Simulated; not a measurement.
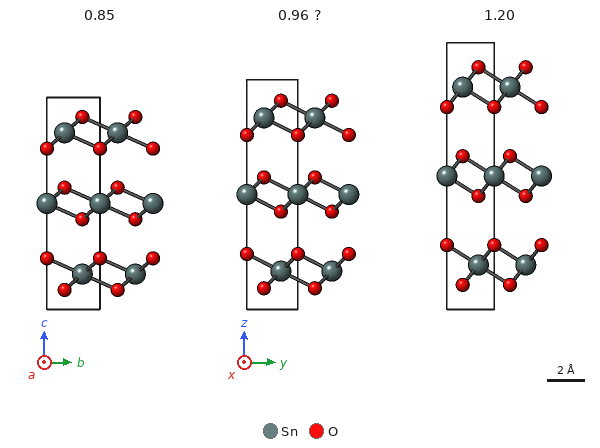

Energy scan for a crystal of SnO₂ (R-3m), in which the ratio of the cell's length along z to its lengths across, counted as 1 for the reference, is changed at fixed volume (a c/a path), with the atoms kept at their fractional coordinates. x, y and z are the Cartesian axes of the input. The picture is a ball-and-stick view of the conventional cell (3 times the calculation's cell), repeated 2 × 2 × 1 with one cell outlined, seen along the a axis. Lengths and directions refer to the drawn axes.

The calculation used DFT r2SCAN, scalar-relativistic, plane waves, PAW. (plane-wave cutoff 500 eV; k-point mesh 12 × 12 × 12; occupations gaussian; smearing width 0.05 eV; no spin polarisation). Energies (free energies at the smearing named) are counted from the relaxed crystal.

```csv
axial ratio over its reference value,energy change (meV/atom)
0.85,71.9
0.92,21.1
0.96,?
1.00,0.0
1.10,32.9
1.20,128.4
```

**One row is withheld. What is its energy?**

A straight line between the two neighbours gives 10.6 meV/atom. A cubic through the four nearest rows (0.85, 0.92, 1.00, 1.10) gives, with Lagrange weights, (−0.0853)(71.9) + (0.6111)(21.1) + (0.5133)(0.0) + (−0.0391)(32.9) = 5.5 meV/atom. The calculation gives 5.3 meV/atom, so the cubic is 0.2 meV/atom too high and the straight line 5.3 meV/atom too high, as the curve bends upwards here.

The whole profile:

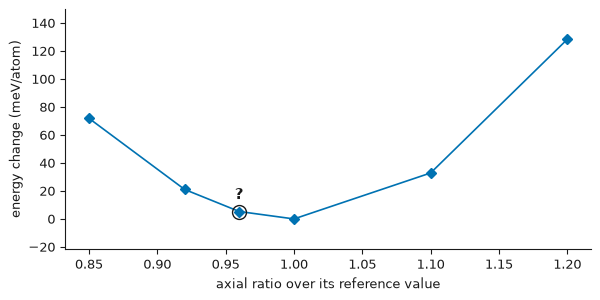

Time and hardware: 6 of the runs behind this (r2SCAN single point; inputs of 3 atoms) took 14 to 19 s of wall time each (median 16 s), on one thread of Arm Neoverse V1. Launch command: `dft run input.yaml --threads 1 --pin off --max-ram 2560MiB --backend cpu --events-out ev --progress --plain --runs-dir out`. The hosts were shared with other jobs. The program was a development build.
